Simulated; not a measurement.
System: MoS$_{2}$, space group P-6m2, 3 atoms in the cell, relaxed with r2SCAN+rVV10; a = 3.171 Å, c = 6.810 Å (hexagonal axes). Starting point: PBE, built-in PAW set, no spin polarisation, no spin-orbit coupling, 6×6×2 k mesh, 420 eV cutoff, fixed occupations. Many-body step: G0W0 with empty bands 177, screening cutoff 120 eV and frequency treatment contour deformation.

In PBE the smallest gap over these k points is 1.27 eV, with direct gaps of 1.73 eV at K, 2.35 eV at A and 2.47 eV at (0.17, 0.17, 0.00).

Question: What does G0W0 give?

Answer: Over the k points that were corrected, the smallest gap goes from 1.27 eV in PBE (A to K) to 1.70 eV in G0W0 (A to (0.17, 0.17, 0.00)), a change of +0.43 eV (+34 %). Counted from the valence top, the lowest empty level moves by +0.55 eV at K, +0.50 eV at A and +0.39 eV at (0.17, 0.17, 0.00); over the 13 points that were corrected the shifts run from +0.38 to +0.66 eV: a spread of 0.28 eV on a mean of 0.52 eV, so one scissor shift doesn't describe this level. Only two empty levels a point were corrected, so a higher one could drop under them. The top filled level also moves against the valence top, by −0.18 eV at M. The quasiparticle weight (renormalisation factor) lies between 0.72 and 0.74 for the top filled and first empty levels.

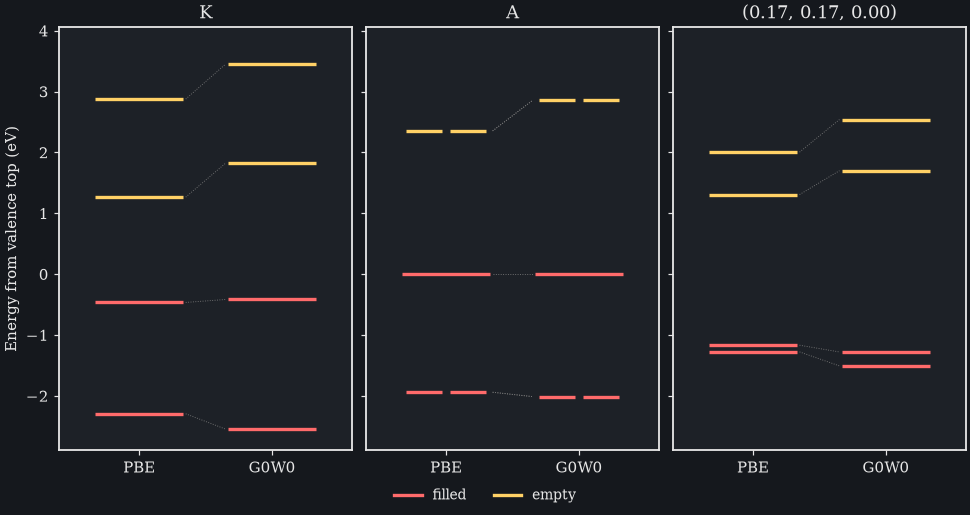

Levels at K, A and (0.17, 0.17, 0.00) in PBE and in G0W0, each set counted from its own valence top. Degenerate partners of corrected states are drawn at the same energy at named points, and can be missing at the others.

```
           k point  PBE direct gap (eV)  G0W0 direct gap (eV)
                 K                 1.73                  2.24
                 A                 2.35                  2.85
(0.17, 0.17, 0.00)                 2.47                  2.98
```

The k mesh is coarse (spacing up to 0.46 Å⁻¹), so the values aren't converged. Spin-orbit coupling is left out, which matters for Mo. The usual form of MoS2 is the layered 2H or 3R polytype. Bands, cutoffs and mesh are finite, so these values aren't at the basis limit.

Time and hardware: a run of the calculation behind this (3 atoms in its input) took 80 s (wall time) on 2 threads of Arm Neoverse V1, with a peak memory of 0.5 GiB. Command: `dft run input.yaml --threads 2 --pin off --max-ram 2211MiB --backend cpu --events-out ev --progress --plain --runs-dir out`. The host was shared, and the program was a development build.
